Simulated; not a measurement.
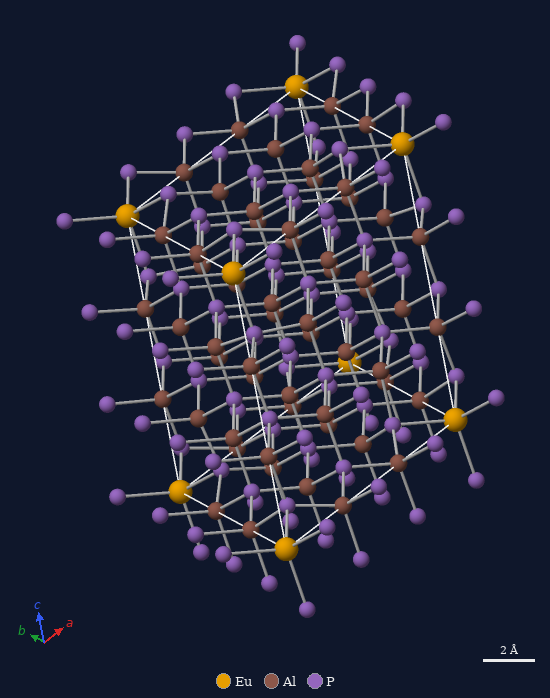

Structure drawing (ball-and-stick), viewed slightly off an axis. Lines trace the edges of the simulation cell. Some neighbours outside the box are added.

The composition is EuAl$_{26}$P$_{27}$.

**What are the neighbours of Eu?**

Each Eu has four P in a tetrahedral arrangement at about 2.7 Å.

**Give the coordination environment of Al.**

Four P in a tetrahedral arrangement at about 2.3 to 2.4 Å.

**What extended units do the bonds make?**

The bonds build a three-dimensional framework.

It derives from a structure as deposited in the Crystallography Open Database, repeated into a supercell with a point defect put in. The atoms were relaxed in a fixed cell with DFT, PBE, plane-wave PAW, scalar-relativistic.

At this level of theory the run's own cell isn't at rest (compressed, at 4 GPa), so its distances can differ from those at equilibrium, the more so the softer the solid.

A run of the calculation behind this (54 atoms in its input) took 1.8 min of wall time on 4 threads of Arm Neoverse V2, with a peak memory of 4.2 GiB. The host was shared with other jobs. The program was a development build.
